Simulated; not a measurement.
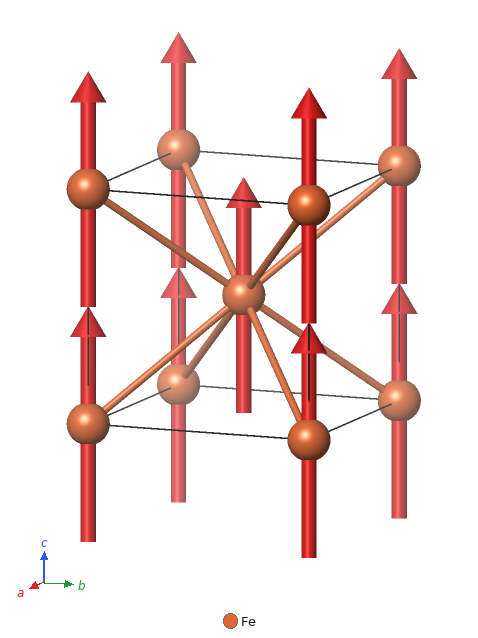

Ball-and-stick representation of a periodic structure, projected slightly off an axis. The frame is the simulation cell; atoms at its boundary are shown with their periodic copies. Arrows are the site magnetic moments above 0.25 μB; longer means larger, and red and blue are up and down (without spin-orbit coupling the axis itself is arbitrary).

This is the state reached for Fe. The numbers come from an electronic-structure code, DFT PBE, scalar-relativistic, plane waves, PAW, using a basis cut at 420 eV, 14×14×14 k-mesh, Gaussian smearing of 0.1 eV, collinear spins.

Q: Characterise the magnetic order.

A: Ferromagnetic (within this cell). Site moments: 2 Fe +2.6 μB. The net spin moment of the whole cell is 5.1 μB.

It derives from a structure listed in the Materials Project. Later steps of the study changed the cell or its atoms. The program was used for an electronic-structure calculation on it.

At this level of theory the cell isn't at rest (stretched, at -15 GPa), so its distances can differ from those at equilibrium, the more so the softer the solid, and its magnetic state may change on relaxation.

The PBE single point behind this (2 atoms in its input) took 13 s of wall time on one thread (processor not recorded). The program was a development build.
